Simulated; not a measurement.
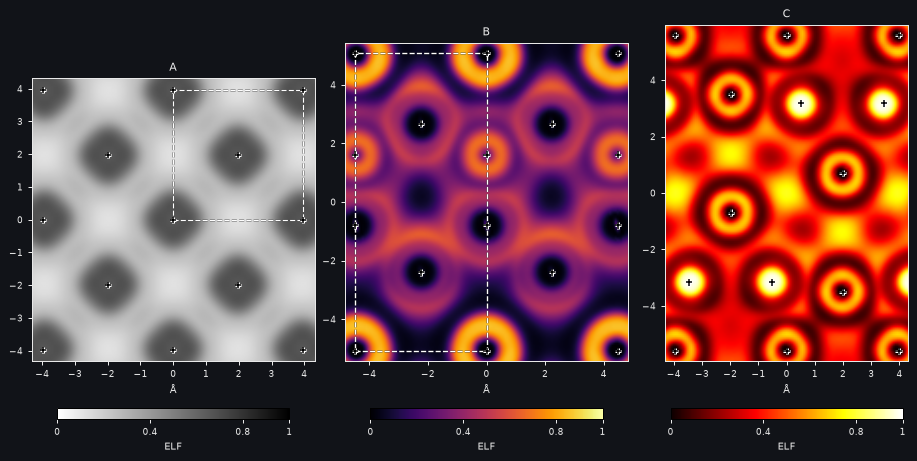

The electron localisation function of 3 systems, each on a plane through atoms (crosses mark nuclei in the plane).

All numbers below come from DFT PBE, scalar-relativistic, plane waves, PAW.

System 1: LaGe3Ir, the (100) plane of the conventional cell. Space group I4mm; a cell that goes back to a database of computed crystals (as listed there, or changed since), not necessarily the ambient phase; computed without spin polarisation.

```xyz
10
Lattice="4.4777 0.0000 0.0000 0.0000 4.4777 0.0000 0.0000 0.0000 10.1623" Properties=species:S:1:pos:R:3 pbc="T T T"
La    0.0000    0.0000    5.8853
La    2.2388    2.2388    0.8041
Ge    2.2388    0.0000    3.4808
Ge    0.0000    2.2388    8.5619
Ge    0.0000    2.2388    3.4808
Ge    2.2388    0.0000    8.5619
Ge    0.0000    0.0000    0.0030
Ge    2.2388    2.2388    5.0842
Ir    0.0000    0.0000    2.4243
Ir    2.2388    2.2388    7.5055
```

System 2: Ti2Co, the (101̄) plane of the calculation cell. Space group Fd-3m; a cell that goes back to a database of computed crystals (as listed there, or changed since), not necessarily the ambient phase; computed without spin polarisation.

System 3: Pt, the (100) plane of the conventional cell. Space group Fm-3m.

```xyz
4
Lattice="3.9701 0.0000 0.0000 0.0000 3.9701 0.0000 0.0000 0.0000 3.9701" Properties=species:S:1:pos:R:3 pbc="T T T"
Pt    0.0000    0.0000    0.0000
Pt    1.9851    1.9851    0.0000
Pt    1.9851    0.0000    1.9851
Pt    0.0000    1.9851    1.9851
```

Q: Which map belongs to which system?

A: Panel A is system 3, Pt: the plane holds Pt. Pt–Pt (2.81 Å): the ELF is about 0.30 at the midpoint: no shared electron pair shows on this line. Panel B is system 1, LaGe3Ir: the plane holds La, Ge and Ir. Ge–Ir (2.42 Å): the ELF is about 0.40 at the midpoint. Panel C is system 2, Ti2Co: the plane holds Ti and Co. Ti–Co (2.49 Å): the ELF is about 0.25 at the midpoint (no shared electron pair shows on this line).

Run times: 3 timed runs behind this (PBE cell relaxation) took 4.9 s to 3.4 min of wall time each, on 2 to 8 threads of various Arm Neoverse and Intel Xeon processors. Launch command of the longest: `dft run input.yaml --threads 2 --pin off --max-ram 5120MiB --backend cpu --events-out ev --progress --plain --runs-dir out`. The hosts were shared with other jobs. The program was a development build.
